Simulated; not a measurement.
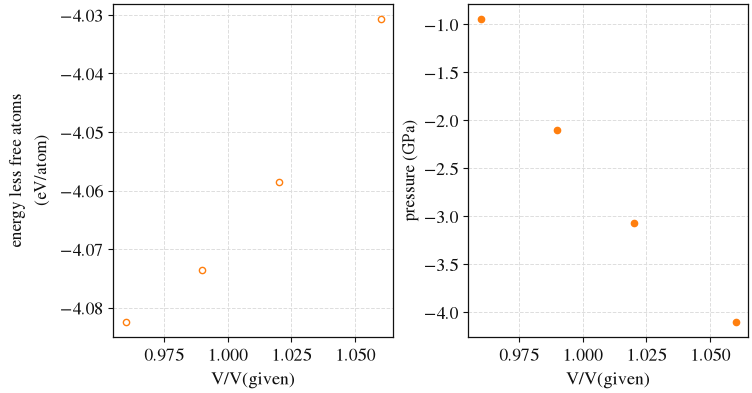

The figure shows the energy less free atoms and pressure against V/V(given) for SrPb₃, space group P4/mmm (No. 123).

Cell as given: a = 4.955 Å, b = 4.955 Å, c = 5.025 Å, α = 90.00°, β = 90.00°, γ = 90.00°; 4 atoms.

Method: periodic Kohn-Sham DFT of a crystal at fixed atoms, scaled to the stated factor times the given cell; pressure positive in compression, energy less spherical unpolarised free atoms. Level: LDA, no spin-orbit coupling.

method all-electron LAPW; relativity scalar; k mesh 7×7×7; occupations Fermi–Dirac; smearing width 0.03 eV; basis error target 1 (meV/atom); nucleus Gaussian.

V(given) is 30.84 Å³/atom.

> Read off the course of the energy less free atoms.

It rises from −4.0825 eV/atom at V/V(given) 0.96 to −4.0307 eV/atom at 1.06.

> What does the pressure do across the range?

It falls from −0.945 GPa at V/V(given) 0.96 to −4.105 GPa at 1.06.

Note: no spin-orbit coupling on heavy atoms; the volumes run don't bracket the minimum of the energy, so any equilibrium value is extrapolated; the atomic fractions, and in a volume scan the shape, are frozen while scaling, which makes layered, chain and framework solids too stiff.

Timing: 4 timed runs behind this (inputs of 4 atoms) needed 1.7 to 1.9 min of wall time each, on one thread of Arm Neoverse V1. Launch command: `dft run input.yaml --threads 1 --pin off --max-ram 4096MiB --backend cpu --events-out ev --progress --plain --runs-dir out`. The hosts were shared with other jobs. The program was a development build.
